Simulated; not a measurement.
```xyz
12
Lattice="3.9910 0.0000 0.0000 -1.9955 3.4563 0.0000 0.0000 0.0000 22.8380" Properties=species:S:1:pos:R:3 pbc="T T T"
Rb    1.9955    1.1521    7.6126
Rb    0.0000    2.3042   15.2254
Rb    0.0000    0.0000    0.0000
Lu    1.9955    1.1521   19.0316
Lu    0.0000    0.0000   11.4190
Lu    0.0000    2.3042    3.8064
S     1.9955    1.1521   12.8722
S     0.0000    2.3042   20.4850
S     0.0000    0.0000    5.2596
S     0.0000    0.0000   17.5784
S     1.9955    1.1521    2.3530
S     0.0000    2.3042    9.9658
```

Space group R-3m.

The calculation used DFT PBE, scalar-relativistic, plane waves, PAW.

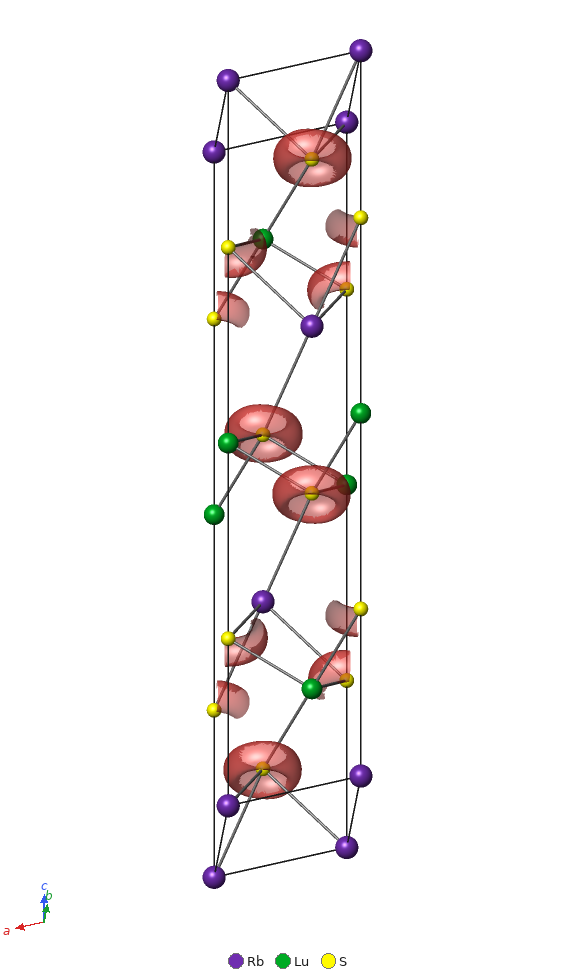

RbLuS2. Where the hole sits when 0.2 electron is taken from the 4-atom cell of the calculation (uniform compensating background, atoms fixed); the change of density for each carrier, counted positive where the carrier is: red surfaces at +0.03, none at −0.03 1/Å³, in the conventional cell seen at an oblique angle (the regions close to the nuclei are left out). Cores are masked to 1.0 Å (Rb), 1.0 Å (Lu) and 0.7 Å (S).

In a PAW calculation such maps are meaningful between the atoms, not at the nuclei.

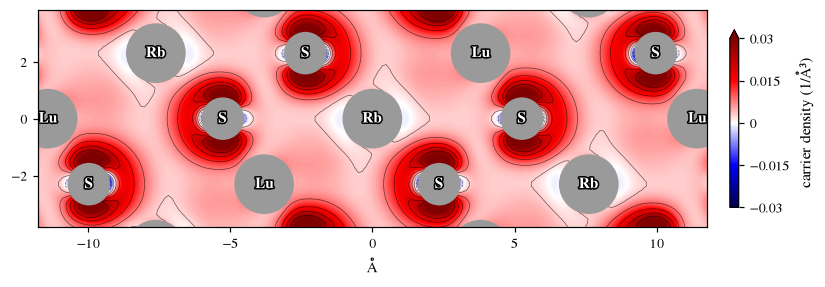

Second picture: a map on the (110) plane of the conventional cell, with grey discs over the atomic cores.

**Where does the doped charge go?**

Summed over atomic cells sized by the Bader volumes, the hole divides as S about 75 %, Rb about 15 % and Lu about 10 %; the most favoured element is S, which fills 60 % of the volume. Over the whole cell, outside the cores, it is densest at the edge of the masked core of S. The counter-flow of charge adds up to under 0.1 e for each carrier. These are shares of the net change, screening included; the states that take the carrier can be more concentrated.

Cost: of two timed runs behind this (inputs of 4 atoms), the shorter took 2 min of wall time and the longer 2.1 min, on one thread of Arm Neoverse N1. Launch command: `dft run input.yaml --threads 1 --pin off --max-ram 2560MiB --backend cpu --events-out ev --progress --plain --runs-dir out`. The hosts were shared, so the times are rough. The program was a development build.
